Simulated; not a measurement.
# Nudged elastic band of Al$_{4}$Ga$_{4}$HN$_{8}$ (charge +1) (part 2 of 3)

Continued. System: Al$_{4}$Ga$_{4}$HN$_{8}$ (defect cell, 17 atoms in the cell, total charge +1). Method: DFT PBE, scalar-relativistic, plane waves, PAW, no spin polarisation; cutoff 420 eV, 3×3×3 k-mesh, Gaussian smearing of 0.02 eV. The structure derives from a Materials Project entry. It belongs to a series of runs on one base structure; here: climbing-image band for the jump of H by 1.26 A.

Geometry of the input (Å; fractional positions):
```
3.1683  3.1683  -4.4631
-3.1683  3.1683  4.4631
3.1683  -3.1683  4.4631
Al 0.4972  0.4969  0.5010
Al 0.5113  0.0010  -0.0090
Al 0.0003  -0.0010  0.5000
Al 0.0016  0.5028  0.0023
Ga 0.4964  0.4963  -0.0041
Ga 0.5152  0.0023  0.5284
Ga -0.0250  0.0023  -0.0117
Ga 0.0017  0.4963  0.5012
N  0.2484  0.3656  0.6185
N  0.2696  0.8977  0.1294
N  0.7486  0.8650  0.6177
N  0.7522  0.3706  0.1196
N  0.2497  0.3831  0.1308
N  0.2462  0.8758  0.6299
N  0.7471  0.8758  0.1309
N  0.7536  0.3831  0.6346
H  0.3995  0.1000  0.2013
```

**The program's output, continued**
```
SCF iter   1: F=—  HF=-20392.315085 eV  |F-HF|=—  |Δ(HF+E_count)|=         —  Δρ=9.35e-3  dr2=7.38e-2  ethr=7.04e-5  ⟨swp⟩=4.3  Hψ=4460  notcnv=0
preconditioner: auto → Resta (q_TF=auto, 2.492 Å⁻¹)  ε∞=4.3  [insulator: Δε(μ)=2.468 eV  Ē_g=15.474 eV  σ=0.020 eV  W_gap=1.00  n_scr=58 (ndim 8)  ℏωp=28.3 eV  f_vac=0.000  D(μ)=0.00/eV (n_scr^D=0)  ε∞_Penn≈4.3]
SCF iter   2: F=—  HF=-20392.296669 eV  |F-HF|=—  |Δ(HF+E_count)|=   1.84e-2  Δρ=4.46e-3  dr2=1.74e-2  ethr=7.04e-5  ⟨swp⟩=2.4  Hψ=1834  notcnv=0
SCF iter   3: F=—  HF=-20392.293418 eV  |F-HF|=—  |Δ(HF+E_count)|=   3.25e-3  Δρ=1.13e-3  dr2=2.05e-3  ethr=1.68e-5  ⟨swp⟩=3.1  Hψ=1964  notcnv=0
SCF iter   4: F=—  HF=-20392.293204 eV  |F-HF|=—  |Δ(HF+E_count)|=   2.14e-4  Δρ=3.35e-4  dr2=2.07e-4  ethr=1.97e-6  ⟨swp⟩=2.0  Hψ=1866  notcnv=0
SCF iter   5: F=—  HF=-20392.293206 eV  |F-HF|=—  |Δ(HF+E_count)|=   1.96e-6  Δρ=1.12e-4  dr2=2.34e-5  ethr=1.99e-7  ⟨swp⟩=2.3  Hψ=1471  notcnv=0
SCF iter   6: F=—  HF=-20392.293284 eV  |F-HF|=—  |Δ(HF+E_count)|=   7.80e-5  Δρ=3.30e-5  dr2=2.36e-6  ethr=2.25e-8  ⟨swp⟩=2.0  Hψ=1675  notcnv=0
SCF iter   7: F=—  HF=-20392.293284 eV  |F-HF|=—  |Δ(HF+E_count)|=   4.70e-7  Δρ=1.65e-5  dr2=5.14e-7  ethr=2.27e-9  ⟨swp⟩=2.0  Hψ=1677  notcnv=0
SCF iter   8: F=-20392.293284 eV  HF=-20392.293284 eV  |F-HF|=1.90e-8  |Δ(HF+E_count)|=   1.16e-7  Δρ=4.32e-6  dr2=4.27e-8  ethr=9.62e-11  ⟨swp⟩=3.0  Hψ=3443  notcnv=0
SCF 6 converged in 8 iterations: F = -20392.293284 eV  dr2 = 4.27e-8
NEB image 2
iter 1 solved again at ethr=8.63e-5 eV; its pass at ethr=3.10e-3 eV (dr2=8.97e-2 eV) is discarded
SCF iter   1: F=—  HF=-20391.692578 eV  |F-HF|=—  |Δ(HF+E_count)|=         —  Δρ=1.05e-2  dr2=8.99e-2  ethr=8.63e-5  ⟨swp⟩=4.4  Hψ=4548  notcnv=0
preconditioner: auto → Resta (q_TF=auto, 2.492 Å⁻¹)  ε∞=4.4  [insulator: Δε(μ)=2.226 eV  Ē_g=15.403 eV  σ=0.020 eV  W_gap=1.00  n_scr=58 (ndim 8)  ℏωp=28.3 eV  f_vac=0.000  D(μ)=0.00/eV (n_scr^D=0)  ε∞_Penn≈4.4]
SCF iter   2: F=—  HF=-20391.671582 eV  |F-HF|=—  |Δ(HF+E_count)|=   2.10e-2  Δρ=5.19e-3  dr2=2.51e-2  ethr=8.63e-5  ⟨swp⟩=2.4  Hψ=1826  notcnv=0
SCF iter   3: F=—  HF=-20391.666754 eV  |F-HF|=—  |Δ(HF+E_count)|=   4.83e-3  Δρ=5.87e-4  dr2=8.33e-4  ethr=2.41e-5  ⟨swp⟩=3.6  Hψ=2000  notcnv=0
SCF iter   4: F=—  HF=-20391.666750 eV  |F-HF|=—  |Δ(HF+E_count)|=   4.32e-6  Δρ=2.66e-4  dr2=1.01e-4  ethr=8.01e-7  ⟨swp⟩=2.0  Hψ=1714  notcnv=0
SCF iter   5: F=—  HF=-20391.666653 eV  |F-HF|=—  |Δ(HF+E_count)|=   9.66e-5  Δρ=8.57e-5  dr2=2.04e-5  ethr=9.74e-8  ⟨swp⟩=2.0  Hψ=1686  notcnv=0
SCF iter   6: F=—  HF=-20391.666765 eV  |F-HF|=—  |Δ(HF+E_count)|=   1.11e-4  Δρ=2.84e-5  dr2=3.38e-6  ethr=1.96e-8  ⟨swp⟩=2.0  Hψ=1664  notcnv=0
SCF iter   7: F=—  HF=-20391.666764 eV  |F-HF|=—  |Δ(HF+E_count)|=   4.19e-7  Δρ=6.04e-6  dr2=1.17e-7  ethr=3.25e-9  ⟨swp⟩=2.0  Hψ=1302  notcnv=0
SCF iter   8: F=-20391.666764 eV  HF=-20391.666764 eV  |F-HF|=1.58e-8  |Δ(HF+E_count)|=  6.26e-10  Δρ=2.53e-6  dr2=9.20e-9  ethr=9.62e-11  ⟨swp⟩=4.0  Hψ=3124  notcnv=0
SCF 7 converged in 8 iterations: F = -20391.666764 eV  dr2 = 9.20e-9
NEB image 3
iter 1 solved again at ethr=7.04e-5 eV; its pass at ethr=3.10e-3 eV (dr2=7.32e-2 eV) is discarded
SCF iter   1: F=—  HF=-20392.315089 eV  |F-HF|=—  |Δ(HF+E_count)|=         —  Δρ=9.35e-3  dr2=7.38e-2  ethr=7.04e-5  ⟨swp⟩=4.4  Hψ=4462  notcnv=0
SCF iter   2: F=—  HF=-20392.296675 eV  |F-HF|=—  |Δ(HF+E_count)|=   1.84e-2  Δρ=4.46e-3  dr2=1.74e-2  ethr=7.04e-5  ⟨swp⟩=2.4  Hψ=1834  notcnv=0
SCF iter   3: F=—  HF=-20392.293424 eV  |F-HF|=—  |Δ(HF+E_count)|=   3.25e-3  Δρ=1.13e-3  dr2=2.05e-3  ethr=1.68e-5  ⟨swp⟩=3.1  Hψ=1962  notcnv=0
SCF iter   4: F=—  HF=-20392.293207 eV  |F-HF|=—  |Δ(HF+E_count)|=   2.17e-4  Δρ=3.35e-4  dr2=2.07e-4  ethr=1.97e-6  ⟨swp⟩=2.0  Hψ=1866  notcnv=0
SCF iter   5: F=—  HF=-20392.293207 eV  |F-HF|=—  |Δ(HF+E_count)|=   4.86e-7  Δρ=1.12e-4  dr2=2.34e-5  ethr=1.99e-7  ⟨swp⟩=2.3  Hψ=1471  notcnv=0
SCF iter   6: F=—  HF=-20392.293284 eV  |F-HF|=—  |Δ(HF+E_count)|=   7.66e-5  Δρ=3.30e-5  dr2=2.36e-6  ethr=2.25e-8  ⟨swp⟩=2.0  Hψ=1675  notcnv=0
SCF iter   7: F=—  HF=-20392.293284 eV  |F-HF|=—  |Δ(HF+E_count)|=   4.70e-7  Δρ=1.65e-5  dr2=5.14e-7  ethr=2.27e-9  ⟨swp⟩=2.0  Hψ=1677  notcnv=0
SCF iter   8: F=-20392.293284 eV  HF=-20392.293284 eV  |F-HF|=1.89e-8  |Δ(HF+E_count)|=   1.16e-7  Δρ=4.32e-6  dr2=4.27e-8  ethr=9.62e-11  ⟨swp⟩=3.0  Hψ=3443  notcnv=0
SCF 8 converged in 8 iterations: F = -20392.293284 eV  dr2 = 4.27e-8
NEB iter   2: max|band force component| = 1.654e0 eV/Å  barrier→ = 1.0843 eV  barrier← = 1.0843 eV  Δτ_max = 0.2000 Å  (24 SCF iters)
[... from here on the SCF iterations and repeated set-up lines of each step are left out, up to the last step ...]
NEB image 1
SCF 9 converged in 9 iterations: F = -20392.018593 eV  dr2 = 4.88e-8
NEB image 2
SCF 10 converged in 9 iterations: F = -20391.813895 eV  dr2 = 8.95e-9
NEB image 3
SCF 11 converged in 9 iterations: F = -20392.018591 eV  dr2 = 4.78e-8
NEB iter   3: max|band force component| = 4.586e0 eV/Å  barrier→ = 0.9372 eV  barrier← = 0.9372 eV  Δτ_max = 0.0992 Å  (27 SCF iters)
NEB image 1
SCF 12 converged in 9 iterations: F = -20392.561217 eV  dr2 = 2.38e-8
NEB image 2
SCF 13 converged in 8 iterations: F = -20391.869409 eV  dr2 = 5.35e-8
NEB image 3
SCF 14 converged in 9 iterations: F = -20392.561477 eV  dr2 = 2.37e-8
NEB iter   4: max|band force component| = 4.996e-1 eV/Å  barrier→ = 0.8816 eV  barrier← = 0.8816 eV  CI = image 2  Δτ_max = 0.0304 Å  (26 SCF iters)
NEB image 1
SCF 15 converged in 8 iterations: F = -20392.563676 eV  dr2 = 2.20e-8
NEB image 2
SCF 16 converged in 6 iterations: F = -20391.873395 eV  dr2 = 4.42e-8
NEB image 3
SCF 17 converged in 8 iterations: F = -20392.563683 eV  dr2 = 2.18e-8
NEB iter   5: max|band force component| = 1.184e-1 eV/Å  barrier→ = 0.8777 eV  barrier← = 0.8777 eV  CI = image 2  Δτ_max = 0.0061 Å  (22 SCF iters)
NEB image 1
iter 1 solved again at ethr=3.31e-7 eV; its pass at ethr=3.10e-3 eV (dr2=3.44e-4 eV) is discarded
SCF iter   1: F=—  HF=-20392.565518 eV  |F-HF|=—  |Δ(HF+E_count)|=         —  Δρ=5.96e-4  dr2=3.53e-4  ethr=3.31e-7  ⟨swp⟩=3.9  Hψ=3129  notcnv=0  defer=2
preconditioner: auto → Resta (q_TF=auto, 2.492 Å⁻¹)  ε∞=4.3  [insulator: Δε(μ)=2.560 eV  Ē_g=15.550 eV  σ=0.020 eV  W_gap=1.00  n_scr=58 (ndim 8)  ℏωp=28.3 eV  f_vac=0.000  D(μ)=0.00/eV (n_scr^D=0)  ε∞_Penn≈4.3]
SCF iter   2: F=—  HF=-20392.565424 eV  |F-HF|=—  |Δ(HF+E_count)|=   9.48e-5  Δρ=2.79e-4  dr2=8.48e-5  ethr=3.31e-7  ⟨swp⟩=2.9  Hψ=1710  notcnv=0
SCF iter   3: F=—  HF=-20392.565546 eV  |F-HF|=—  |Δ(HF+E_count)|=   1.22e-4  Δρ=8.23e-5  dr2=1.20e-5  ethr=8.15e-8  ⟨swp⟩=2.0  Hψ=1636  notcnv=0
SCF iter   4: F=—  HF=-20392.565544 eV  |F-HF|=—  |Δ(HF+E_count)|=   1.88e-6  Δρ=2.49e-5  dr2=2.09e-6  ethr=1.15e-8  ⟨swp⟩=2.0  Hψ=1685  notcnv=0
SCF iter   5: F=—  HF=-20392.565544 eV  |F-HF|=—  |Δ(HF+E_count)|=   2.70e-7  Δρ=1.07e-5  dr2=2.69e-7  ethr=2.01e-9  ⟨swp⟩=2.0  Hψ=1661  notcnv=0
SCF iter   6: F=-20392.565543 eV  HF=-20392.565543 eV  |F-HF|=7.20e-10  |Δ(HF+E_count)|=   1.04e-7  Δρ=3.26e-6  dr2=2.14e-8  ethr=9.62e-11  ⟨swp⟩=4.0  Hψ=3192  notcnv=0
SCF 18 converged in 6 iterations: F = -20392.565543 eV  dr2 = 2.14e-8
NEB image 2
iter 1 solved again at ethr=1.95e-7 eV; its pass at ethr=3.10e-3 eV (dr2=2.03e-4 eV) is discarded
SCF iter   1: F=—  HF=-20391.873653 eV  |F-HF|=—  |Δ(HF+E_count)|=         —  Δρ=4.20e-4  dr2=2.16e-4  ethr=1.95e-7  ⟨swp⟩=2.8  Hψ=2971  notcnv=0
preconditioner: auto → Resta (q_TF=auto, 2.492 Å⁻¹)  ε∞=4.3  [insulator: Δε(μ)=2.527 eV  Ē_g=15.466 eV  σ=0.020 eV  W_gap=1.00  n_scr=58 (ndim 8)  ℏωp=28.3 eV  f_vac=0.000  D(μ)=0.00/eV (n_scr^D=0)  ε∞_Penn≈4.3]
SCF iter   2: F=—  HF=-20391.873595 eV  |F-HF|=—  |Δ(HF+E_count)|=   5.78e-5  Δρ=1.95e-4  dr2=4.59e-5  ethr=1.95e-7  ⟨swp⟩=2.4  Hψ=1581  notcnv=0
SCF iter   3: F=—  HF=-20391.873796 eV  |F-HF|=—  |Δ(HF+E_count)|=   2.00e-4  Δρ=5.85e-5  dr2=5.71e-6  ethr=4.42e-8  ⟨swp⟩=2.0  Hψ=1583  notcnv=0
SCF iter   4: F=—  HF=-20391.873795 eV  |F-HF|=—  |Δ(HF+E_count)|=   7.42e-7  Δρ=1.76e-5  dr2=6.57e-7  ethr=5.49e-9  ⟨swp⟩=2.0  Hψ=1349  notcnv=0
SCF iter   5: F=-20391.873795 eV  HF=-20391.873795 eV  |F-HF|=7.51e-8  |Δ(HF+E_count)|=   1.95e-8  Δρ=6.68e-6  dr2=8.45e-8  ethr=9.62e-11  ⟨swp⟩=4.0  Hψ=3180  notcnv=0
SCF 19 converged in 5 iterations: F = -20391.873795 eV  dr2 = 8.45e-8
NEB image 3
iter 1 solved again at ethr=3.28e-7 eV; its pass at ethr=3.10e-3 eV (dr2=3.41e-4 eV) is discarded
SCF iter   1: F=—  HF=-20392.565505 eV  |F-HF|=—  |Δ(HF+E_count)|=         —  Δρ=5.94e-4  dr2=3.51e-4  ethr=3.28e-7  ⟨swp⟩=3.9  Hψ=3115  notcnv=0  defer=2
SCF iter   2: F=—  HF=-20392.565419 eV  |F-HF|=—  |Δ(HF+E_count)|=   8.63e-5  Δρ=2.78e-4  dr2=8.43e-5  ethr=3.28e-7  ⟨swp⟩=2.9  Hψ=1710  notcnv=0
SCF iter   3: F=—  HF=-20392.565538 eV  |F-HF|=—  |Δ(HF+E_count)|=   1.19e-4  Δρ=8.18e-5  dr2=1.19e-5  ethr=8.10e-8  ⟨swp⟩=2.0  Hψ=1636  notcnv=0
SCF iter   4: F=—  HF=-20392.565536 eV  |F-HF|=—  |Δ(HF+E_count)|=   1.86e-6  Δρ=2.48e-5  dr2=2.08e-6  ethr=1.14e-8  ⟨swp⟩=2.0  Hψ=1685  notcnv=0
SCF iter   5: F=—  HF=-20392.565536 eV  |F-HF|=—  |Δ(HF+E_count)|=   2.68e-7  Δρ=1.06e-5  dr2=2.67e-7  ethr=2.00e-9  ⟨swp⟩=2.0  Hψ=1656  notcnv=0
SCF iter   6: F=-20392.565536 eV  HF=-20392.565536 eV  |F-HF|=7.35e-10  |Δ(HF+E_count)|=   1.03e-7  Δρ=3.25e-6  dr2=2.13e-8  ethr=9.62e-11  ⟨swp⟩=4.0  Hψ=3192  notcnv=0
SCF 20 converged in 6 iterations: F = -20392.565536 eV  dr2 = 2.13e-8
NEB image 1
NSCF: frozen V_eff on 14 k-points
NEB image 3
NSCF: frozen V_eff on 14 k-points
NEB image 2
NSCF: frozen V_eff on 14 k-points
the band table was solved once a step of the walk had ended and its energy, with any forces and stress, was formed, with the checks that follow a solve (4418 applications of the Hamiltonian). They found nothing against the state; the energy, forces and stress were not computed again (output.eigenvalues in the input reference)
NEB iter   6: max|band force component| = 3.585e-2 eV/Å  barrier→ = 0.8773 eV  barrier← = 0.8773 eV  CI = image 2  Δτ_max = 0.0000 Å  (17 SCF iters)
```

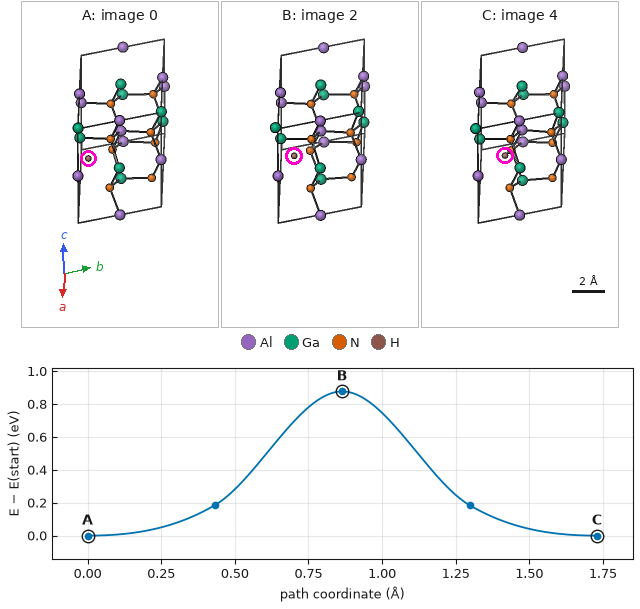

Images of the last band (counted from 0; ball-and-stick, simulation cell, seen at an oblique angle), with the moving atom and its periodic copies ringed, above the energy along the path; the line is a cubic interpolation that uses the forces. The highest image is number 2, 0.877 eV above the start and 0.877 eV above the end (the climbing image); start and end have the same energy. The path is 1.73 Å long, and H17 moves most (1.26 Å). The band converged in 6 iterations.

```
SCF converged after 5 iterations
Free energy (F): -20391.873795 eV
Harris-Foulkes:  -20391.873795 eV  (|F-HF|=7.51e-8)
Internal energy: -20391.873795 eV  (E = F + TS)
E sigma→0 (E₀):  -20391.873795 eV
Fermi energy:    9.416696 eV
--- Per-component energies (eV) ---
  E_band       = -18.694394
  E_kinetic    = 1617.630516
  E_local      = -10005.822904  (includes V_loc(G=0)·N_el)
  E_nonlocal   = 2116.792450
  E_hartree    = 4529.350506
  E_xc         = -919.493302
  E_vxc        = -964.534536  (∫ρ·V_xc dr)
  E_paw        = -10860.509414  (= ΣΔE_a)
  E_vpaw       = -1841.471933  (= ΣTr[D̂ρ^β])
  E_aug_tail   = -0.000446  (compensation charges beyond the density's cutoff)
  E_ewald      = -6869.821199
  E_smearing   = -0.000000  (= −TS)
  E_closure    = -0.000000  (closes the sum)
  E_deformation_potential = 17.356759  (in the stress; not in F)
  Σ components = -20391.873795   (vs F -20391.873795, Δ=0.00e0)
--- Forces (eV/Å), atoms counted from 1 ---
  atom   1  Al    -0.01965624    -0.00092982     0.00436239
  atom   2  Al    -0.00093889    -0.01965350    -0.00436073
  atom   3  Al    -0.00270214    -0.00271318    -0.00000677
  atom   4  Al    -0.00281487    -0.00279525     0.00002599
  atom   5  Ga    -0.01426502    -0.00750177     0.01339684
  atom   6  Ga    -0.00751127    -0.01427641    -0.01339704
  atom   7  Ga     0.00777737     0.00776880    -0.00000681
  atom   8  Ga     0.00606348     0.00607906     0.00000334
  atom   9  N      0.00270033     0.00074173    -0.00130983
  atom  10  N      0.00507371     0.00305683     0.00005844
  atom  11  N      0.00579694     0.00303863     0.00058193
  atom  12  N      0.00555521     0.01120367    -0.00359056
  atom  13  N      0.00307049     0.00506791    -0.00008129
  atom  14  N      0.00074617     0.00270027     0.00131312
  atom  15  N      0.00303795     0.00579781    -0.00057850
  atom  16  N      0.01121765     0.00555084     0.00358022
  atom  17  H     -0.00309025    -0.00307519     0.00000901
  max |Σ_I F_I| component: 6.06e-5 eV/Å
--- Band table (eV; the first three rows and the last of 14) ---
  k-point 0: bands = ["-7.5170", "-6.4602", "-6.2313", "-6.0711", "-5.9905", "-5.7712", "-5.7071", "-5.6627", "-5.1423", "-5.0400", "-4.9449", "-4.8963", "-4.6667", "-4.6414", "-4.6132", "-4.5997", "-4.5883", "-4.5878", "-4.5800", "-4.3954", "-4.3647", "-4.1153", "-4.1032", "-3.7697", "-3.6638", "-3.4504", "-3.3108", "-3.2709", "0.9851", "1.5876", "1.6295", "2.1854", "2.2360", "2.6466", "3.1992", "5.2260", "5.8445", "5.8662", "5.9786", "5.9826", "6.0371", "6.9424", "7.1948", "7.2292", "7.2781", "7.4676", "7.5222", "7.5585", "7.5781", "8.0058", "8.1476", "8.1532", "10.6802", "11.3494", "11.3919", "11.7989", "12.9213", "13.3067", "13.3194", "14.5403", "14.6494", "15.1635", "16.2203", "16.9405", "17.1283", "17.3862", "17.5247", "18.0930", "18.3021"]
  k-point 1: bands = ["-7.2800", "-6.4951", "-6.2698", "-6.0672", "-5.9787", "-5.8059", "-5.7487", "-5.6807", "-5.1343", "-5.0390", "-4.9535", "-4.8926", "-4.7612", "-4.6339", "-4.6120", "-4.6071", "-4.5959", "-4.5853", "-4.5658", "-4.4247", "-4.3751", "-4.3540", "-4.0092", "-3.7854", "-3.7425", "-3.5536", "-3.4728", "-3.3414", "1.3057", "2.1260", "2.4717", "2.6767", "3.0143", "3.2516", "3.5007", "4.9175", "5.1971", "5.3102", "5.8265", "5.9991", "6.0740", "6.2092", "6.2932", "6.3498", "6.4461", "6.8307", "6.9492", "7.1259", "7.5171", "7.5339", "7.9203", "7.9880", "11.7733", "12.2945", "12.5804", "12.8273", "13.4153", "13.9285", "14.3681", "14.8057", "15.4516", "15.6324", "15.8778", "16.2191", "16.5409", "17.0300", "17.6043", "18.1471", "18.5308"]
```

A run of the PBE path search behind this (17 atoms in its input) took 72 s of wall time on 4 threads of Intel Xeon Platinum 8488C (Sapphire Rapids), with a peak memory of 1.2 GiB. The command was `dft run input.yaml --threads 4 --pin off --max-ram 8192MiB --backend cpu --events-out ev --progress --plain --runs-dir out`. The host was shared, so the time is rough. The program was a development build.
